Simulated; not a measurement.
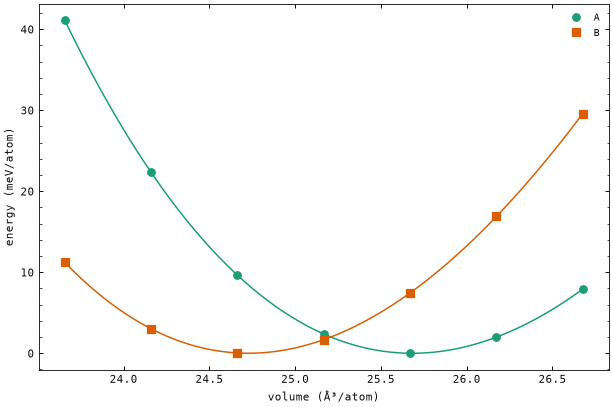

The figure compares two calculations of the energy against volume, each curve from its own zero. The first is for InP, space group F-43m (No. 216).

The cell holds 2 atoms.

Method: plane-wave DFT, no spin polarisation; energies at scaled volumes of the given cell, shape and fractions fixed, counted from the fit's minimum, third-order Birch-Murnaghan fit. Level: PBE0.

```
       setting        value
        k mesh        4×4×4
   occupations  Fermi–Dirac
smearing width      0.05 eV
    potentials   built-in PAW
   wave cutoff       420 eV
density cutoff      1680 eV
```

In the second, the level changes from PBE0 to LDA. The second calculation uses k mesh 8×8×8.

Question: Which of A and B is the second calculation, and what did the change do?

Answer: B. The equilibrium volume falls from 25.68 to 24.73 Å³/atom (−3.7 %) and the bulk modulus hardly changes (70.8 and 71.3 GPa).

For PBE0, limits of the calculation: coarse k mesh.

V0 and the bulk modulus come from third-order Birch–Murnaghan fits.

Time and hardware: 16 timed runs behind this (inputs of 2 atoms) needed 0.87 to 83 s of wall time each (median 8.3 s), on 2 threads of AMD EPYC 7B13 (Zen 3) or Intel Xeon Platinum 8375C (Ice Lake). The hosts were shared with other jobs. The program was a development build.
